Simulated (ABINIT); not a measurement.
NaTiO$_{2}$: optical-spectrum calculation (part 1 of 2)

NaTiO$_{2}$ (4 atoms in the cell), computed with Kohn-Sham DFT of a periodic cell, PBEsol, PseudoDojo NC SR PBEsol v0.4.1 standard, no spin polarisation (ABINIT 10.8.3).

The structure derives from a Materials Project entry.

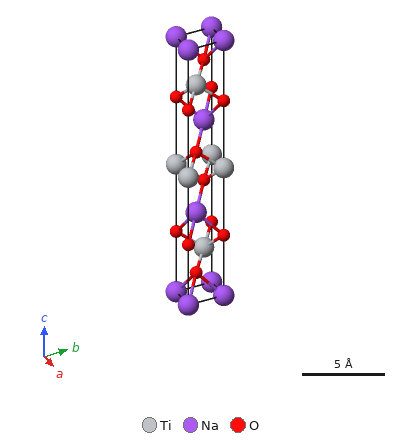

**Figure 1.** The input geometry (ball-and-stick view of the cell 3 times as large as that of the calculation, set on its symmetry axes, seen slightly off an axis). An atom can appear more than once, as a periodic image. Near neighbours in the periodic cell (some may lie outside the picture): Ti has 6 O at 2.07 Å; Na has 6 O at 2.35 Å; O has 3 Na at 2.35 Å and 3 Ti at 2.07 Å.

The input
```
ndtset 3

pp_dirpath "./"
pseudos "Ti.upf, Na.upf, O.upf"

acell 5.6723994862 5.6723994862 5.6723994861 Angstrom
rprim
     0.2656003784     0.1533444500     0.9518098122
    -0.2656003784     0.1533444500     0.9518098122
     0.0000000000    -0.3066888999     0.9518098122
ntypat 3
znucl 22 11 8
natom 4
typat 1 2 3 3
xred
            1/2            1/2            1/2
            0.0            0.0            0.0
   0.2361963900   0.2361963900   0.2361963900
   0.7638036100   0.7638036100   0.7638036100

ecut 1034.032677 eV

ngkpt 12 12 12
nshiftk 1
shiftk 0.0 0.0 0.0
istwfk *1

ixc -116133

occopt 3
tsmear 0.05 eV

nstep 80

iomode 3
prteig 0
prtebands 0

nband1 21
tolvrs1 1.0e-12
prtden1 1
prtwf1 0
kptopt1 1

iscf2 -3
getden2 1
nband2 32
nbdbuf2 4
tolwfr2 1.0e-12
nstep2 120
prtden2 0
kptopt2 1

optdriver3 8
wfk_task3 "wfk_optics_fullbz"
getwfk3 2
nband3 28
kptopt3 1
prtevk3 1
inclvkb3 2
```

File optic.abi
```
&FILES
 ddkfile_1 = 'runo_DS3_1_EVK.nc',
 ddkfile_2 = 'runo_DS3_2_EVK.nc',
 ddkfile_3 = 'runo_DS3_3_EVK.nc',
 wfkfile = 'runo_DS3_WFK.nc'
/
&PARAMETERS
 broadening = 0.007350,
 domega = 0.002,
 maxomega = 0.8,
 scissor = 0.000000,
 tolerance = 0.002
/
&COMPUTATIONS
 num_lin_comp = 2,
 lin_comp = 11,33,
 num_nonlin_comp = 0
/
```

Run on 4 threads of Intel Xeon (Sapphire Rapids), 32 GiB of memory available, shared host.

Command:
```bash
mpirun --bind-to none -np 4 abinit run.abi > log 2>&1
optic optic.abi > optic.log 2>&1
```

Log
```
.Version 10.8.3 of ABINIT
 DATASET    1 : space group R-3 m (#166); Bravais hR (rhombohedral)
================================================================================
 Values of the parameters that define the memory need for DATASET  1.
     intxc =       0    ionmov =       0      iscf =       7    lmnmax =       6
     lnmax =       6     mgfft =      60  mpssoang =       3    mqgrid =    3001
     natom =       4  nloc_mem =       1    nspden =       1   nspinor =       1
    nsppol =       1      nsym =      12    n1xccc =    2501    ntypat =       3
    occopt =       3   xclevel =       2
       mpw =        3229          nfft =      216000          nkpt =         189
================================================================================
================================================================================

 DATASET    2 : space group R-3 m (#166); Bravais hR (rhombohedral)
================================================================================
 Values of the parameters that define the memory need for DATASET  2.
     intxc =       0    ionmov =       0      iscf =      -3    lmnmax =       6
     lnmax =       6     mgfft =      60  mpssoang =       3    mqgrid =    3001
     natom =       4  nloc_mem =       1    nspden =       1   nspinor =       1
    nsppol =       1      nsym =      12    n1xccc =    2501    ntypat =       3
    occopt =       3   xclevel =       2
       mpw =        3229          nfft =      216000          nkpt =         189
================================================================================
================================================================================

 DATASET    3 : space group R-3 m (#166); Bravais hR (rhombohedral)
================================================================================
 Values of the parameters that define the memory need for DATASET  3.
     intxc =       0    ionmov =       0      iscf =       7    lmnmax =       6
     lnmax =       6     mgfft =      60  mpssoang =       3    mqgrid =    3001
     natom =       4  nloc_mem =       1    nspden =       1   nspinor =       1
    nsppol =       1      nsym =      12    n1xccc =    2501    ntypat =       3
    occopt =       3   xclevel =       2
       mpw =        3229          nfft =      216000          nkpt =         189
================================================================================
================================================================================

--------------------------------------------------------------------------------
------------- Echo of variables that govern the present computation ------------
--------------------------------------------------------------------------------
 -outvars: echo values of preprocessed input variables --------
            acell      1.0719281506E+01  1.0719281506E+01  1.0719281505E+01 Bohr
              amu      4.78800000E+01  2.29897680E+01  1.59994000E+01
             ecut      3.80000000E+01 Hartree
           getden1          0
           getden2          1
           getden3          0
           getwfk1          0
           getwfk2          0
           getwfk3          2
             iscf1          7
             iscf2         -3
             iscf3          7
                       outvar_i_n : Printing only first  50 k-points.
              ixc     -116133
           jdtset        1    2    3
                       outvar_i_n : Printing only first  50 k-points.
         kptrlatt       12    0    0      0   12    0      0    0   12
          kptrlen      6.83290854E+01
            natom           4
            nband1         21
            nband2         32
            nband3         28
           nbdbuf1          0
           nbdbuf2          4
           nbdbuf3          0
           ndtset           3
            ngfft          60      60      60
             nkpt         189
            nstep1         80
            nstep2        120
            nstep3         80
             nsym          12
           ntypat           3
                       prtocc : prtvol=0, do not print more k-points.
                       prtocc : prtvol=0, do not print more k-points.
                       prtocc : prtvol=0, do not print more k-points.
           occopt           3
        optdriver1          0
        optdriver2          0
        optdriver3          8
           prtden1          1
           prtden2          0
           prtden3          1
        prtebands           0
           prteig           0
           prtevk1          0
           prtevk2          0
           prtevk3          1
            prtwf1          0
            prtwf2          1
            prtwf3          1
            rprim      2.6560037840E-01  1.5334445000E-01  9.5180981220E-01
                      -2.6560037840E-01  1.5334445000E-01  9.5180981220E-01
                       0.0000000000E+00 -3.0668889990E-01  9.5180981220E-01
          spgroup         166
           tolvrs1     1.00000000E-12
           tolvrs2     0.00000000E+00
           tolvrs3     0.00000000E+00
           tolwfr1     0.00000000E+00
           tolwfr2     1.00000000E-12
           tolwfr3     0.00000000E+00
           tsmear      1.83746611E-03 Hartree
            typat      1  2  3  3
         wfk_task1          0
         wfk_task2          0
         wfk_task3          7
                       outvars : Printing only first  50 k-points.
           xangst      0.0000000000E+00  2.9895417031E-10  8.0985682345E+00
                       0.0000000000E+00  0.0000000000E+00  0.0000000000E+00
                       2.2687716723E-17  1.4122379452E-10  3.8257051623E+00
                       5.2996915016E-17  4.5668470784E-10  1.2371431307E+01
            xcart      0.0000000000E+00  5.6494150608E-10  1.5304075975E+01
                       0.0000000000E+00  0.0000000000E+00  0.0000000000E+00
                       4.2873571029E-17  2.6687429410E-10  7.2295349952E+00
                       1.0014965490E-16  8.6300902371E-10  2.3378616955E+01
             xred      5.0000000000E-01  5.0000000000E-01  5.0000000000E-01
                       0.0000000000E+00  0.0000000000E+00  0.0000000000E+00
                       2.3619639000E-01  2.3619639000E-01  2.3619639000E-01
                       7.6380361000E-01  7.6380361000E-01  7.6380361000E-01
            znucl       22.00000   11.00000    8.00000

================================================================================

 chkinp: Checking input parameters for consistency, jdtset=   1.

 chkinp: Checking input parameters for consistency, jdtset=   2.

 chkinp: Checking input parameters for consistency, jdtset=   3.

================================================================================
== DATASET  1 ==================================================================

--- !DatasetInfo
iteration_state: {dtset: 1, }
dimensions: {natom: 4, nkpt: 189, mband: 21, nsppol: 1, nspinor: 1, nspden: 1, mpw: 3229, }
cutoff_energies: {ecut:  38.0, pawecutdg:  -1.0, }
electrons: {nelect:   3.30000000E+01, charge:   0.00000000E+00, occopt:   3.00000000E+00, tsmear:   1.83746611E-03, }
meta: {optdriver: 0, ionmov: 0, optcell: 0, iscf: 7, paral_kgb: 0, }
...

 Real(R)+Recip(G) space primitive vectors, cartesian coordinates (Bohr,Bohr^-1):
 R(1)=  2.8470452  1.6437423 10.2027173  G(1)=  0.1756207  0.1013946  0.0326710
 R(2)= -2.8470452  1.6437423 10.2027173  G(2)= -0.1756207  0.1013946  0.0326710
 R(3)=  0.0000000 -3.2874847 10.2027173  G(3)=  0.0000000 -0.2027893  0.0326710
 Unit cell volume ucvol=  2.8648059E+02 bohr^3
 Angles (23,13,12)=  3.08052608E+01  3.08052608E+01  3.08052608E+01 degrees

 getcut: wavevector=  0.0000  0.0000  0.0000  ngfft=  60  60  60
         ecut(hartree)=     38.000   => boxcut(ratio)=   2.01742

--- Pseudopotential description ------------------------------------------------
- pspini: atom type   1  psp file is ./Ti.upf
  22.00000  12.00000  180301                  znucl, zion, pspdat
12 -116133 2 -1 1586                          pspcod,pspxc,lmax,lloc,mmax
     nproj     2     2     2

- pspini: atom type   2  psp file is ./Na.upf
  11.00000   9.00000  180301                  znucl, zion, pspdat
12 -116133 1 -1 2016                          pspcod,pspxc,lmax,lloc,mmax
     nproj     2     2     0

- pspini: atom type   3  psp file is ./O.upf
   8.00000   6.00000  180301                  znucl, zion, pspdat
12 -116133 2 -1 936                           pspcod,pspxc,lmax,lloc,mmax
     nproj     2     2     1

   1.20636755E+03                                ecore*ucvol(ha*bohr**3)
--------------------------------------------------------------------------------

================================================================================

--- !BeginCycle
iteration_state: {dtset: 1, }
solver: {iscf: 7, nstep: 80, nline: 4, wfoptalg: 0, }
tolerances: {tolvrs: 1.00E-12, }
...

     iter   Etot(hartree)      deltaE(h)  residm     vres2
 ETOT  1  -137.72276892383    -1.377E+02 1.908E-01 3.703E+03
 ETOT  2  -134.13456831892     3.588E+00 1.491E-01 6.567E+04
 ETOT  3  -138.08273306313    -3.948E+00 3.386E-02 6.240E+02
 ETOT  4  -138.09772125690    -1.499E-02 4.511E-02 2.460E+02
 ETOT  5  -138.10969760041    -1.198E-02 1.211E-02 2.998E+01
 ETOT  6  -138.11051872709    -8.211E-04 9.290E-03 1.236E+01
 ETOT  7  -138.11093912184    -4.204E-04 1.005E-02 2.510E+00
 ETOT  8  -138.11102299137    -8.387E-05 6.104E-03 4.738E-01
 ETOT  9  -138.11104179915    -1.881E-05 3.858E-03 1.895E-02
 ETOT 10  -138.11104252365    -7.245E-07 1.948E-03 1.048E-03
 ETOT 11  -138.11104256628    -4.263E-08 1.511E-03 8.328E-08
 ETOT 12  -138.11104256635    -7.108E-11 1.790E-03 1.402E-08
 ETOT 13  -138.11104256635    -7.390E-13 1.500E-03 1.031E-08
 ETOT 14  -138.11104256636    -1.060E-11 1.429E-03 1.254E-10
 ETOT 15  -138.11104256636     2.615E-12 9.821E-04 1.210E-11
 ETOT 16  -138.11104256636     5.969E-13 8.241E-04 3.085E-13

 At SCF step   16       vres2   =  3.09E-13 < tolvrs=  1.00E-12 =>converged.

 Cartesian components of stress tensor (hartree/bohr^3)
  sigma(1 1)=  2.45277539E-04  sigma(3 2)= -1.08802398E-12
  sigma(2 2)=  2.45277539E-04  sigma(3 1)=  0.00000000E+00
  sigma(3 3)=  6.08140205E-06  sigma(2 1)=  0.00000000E+00

--- !ResultsGS
iteration_state: {dtset: 1, }
comment   : Summary of ground state results
lattice_vectors:
- [  2.8470452,   1.6437423,  10.2027173, ]
- [ -2.8470452,   1.6437423,  10.2027173, ]
- [  0.0000000,  -3.2874847,  10.2027173, ]
lattice_lengths: [  10.71928,   10.71928,   10.71928, ]
lattice_angles: [ 30.805,  30.805,  30.805, ] # degrees, (23, 13, 12)
lattice_volume:   2.8648059E+02
convergence: {deltae:  5.969E-13, res2:  3.085E-13, residm:  8.241E-04, diffor: null, }
etotal    :  -1.38111043E+02
entropy   :   0.00000000E+00
fermie    :   3.00097745E-01
cartesian_stress_tensor: # hartree/bohr^3
- [  2.45277539E-04,   0.00000000E+00,   0.00000000E+00, ]
- [  0.00000000E+00,   2.45277539E-04,  -1.08802398E-12, ]
- [  0.00000000E+00,  -1.08802398E-12,   6.08140205E-06, ]
pressure_GPa:  -4.8705E+00
xred      :
- [  5.0000E-01,   5.0000E-01,   5.0000E-01, Ti]
- [  0.0000E+00,   0.0000E+00,   0.0000E+00, Na]
- [  2.3620E-01,   2.3620E-01,   2.3620E-01,  O]
- [  7.6380E-01,   7.6380E-01,   7.6380E-01,  O]
cartesian_forces: # hartree/bohr
- [ -6.01853108E-36,  -8.79458339E-20,  -0.00000000E+00, ]
- [ -6.01853108E-36,  -8.79458339E-20,  -0.00000000E+00, ]
- [  1.76745201E-19,   5.21945510E-14,  -1.43098863E-03, ]
- [ -1.76745201E-19,  -5.21943751E-14,   1.43098863E-03, ]
force_length_stats: {min:   8.79458339E-20, max:   1.43098863E-03, mean:   7.15494314E-04, }
...

 Integrated electronic density in atomic spheres:
```

Timing: the ABINIT run behind this (4 atoms in its input) needed 7.3 min (wall time) on 4 MPI ranks of Intel Xeon Platinum 8488C (Sapphire Rapids). The machine was shared with other jobs, which can slow a run.
